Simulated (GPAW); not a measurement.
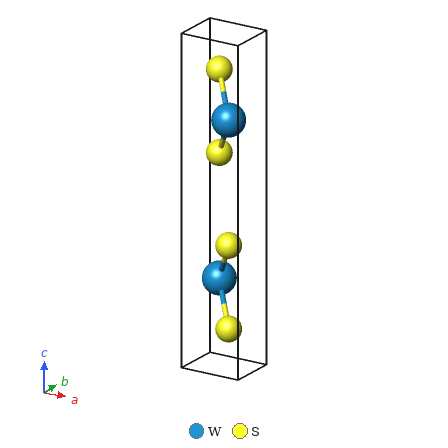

System: WS₂, space group P6_3/mmc (No. 194). The picture shows the conventional cell.

Starting cell:
```xyz
6
Lattice="3.1800 0.0000 0.0000 -1.5900 2.7540 0.0000 0.0000 0.0000 12.5000" Properties=species:S:1:pos:R:3 pbc="T T T"
W     1.5900    0.9180    9.3750
W     0.0000    1.8360    3.1250
S     1.5900    0.9180    4.6875
S     0.0000    1.8360   10.9375
S     1.5900    0.9180    1.5625
S     0.0000    1.8360    7.8125
```

Computed with GPAW 26.7.0: PAW DFT in plane waves, on a grid or in atomic orbitals, no spin polarisation; energies at scaled volumes of the given cell, shape and fractions fixed, counted from the fit's minimum, third-order Birch-Murnaghan fit. Level: PBEsol.

| setting | value |
| --- | --- |
| k mesh | 10×10×3 |
| occupations | Fermi–Dirac |
| smearing width | 0.05 eV |
| potentials | PAW data sets made by gpaw setup for the functional |
| wave cutoff | 600 eV |
| program settings | basis pw |

Describe the result: the energy and pressure against volume. The volume takes the values 17.15, 17.52, 17.88, 18.25, 18.61, 18.97, 19.34 Å³/atom.

A third-order Birch–Murnaghan fit gives V0 = 17.94 Å³/atom, B0 = 167 GPa and B′ = 4.4. The energy is 19.68 meV/atom at volume 17.15 Å³/atom and 49.62 meV/atom at 19.34 Å³/atom; the lowest computed point is at volume 17.88 Å³/atom (0.11 meV/atom), and no other minimum shows. The pressure falls from 8.22 GPa at volume 17.15 Å³/atom to −10.70 GPa at 19.34 Å³/atom, and changes sign near 17.93 Å³/atom.

```
volume (Å³/atom)  energy (meV/atom)  pressure (GPa)
           17.15              19.68            8.22
           17.52               5.50            4.14
           17.88               0.11            0.49
           18.25               2.60           -2.78
           18.61              12.17           -5.72
           18.97              28.06           -8.35
           19.34              49.62          -10.70
```

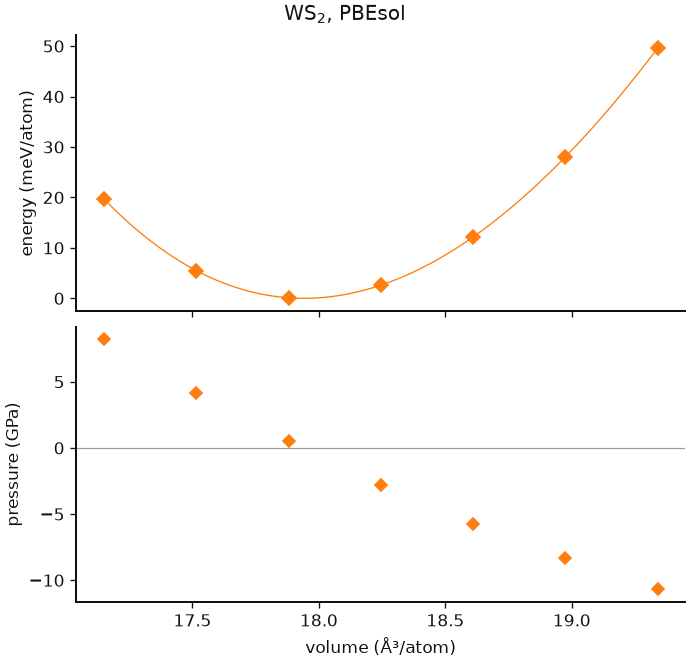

Caveats: the atomic fractions, and in a volume scan the shape, are frozen while scaling, which makes layered, chain and framework solids too stiff.

The PBEsol equation of state behind this (6 atoms in its input) took 3.3 min on 4 MPI ranks of Arm Neoverse V2. The host was shared with other jobs.
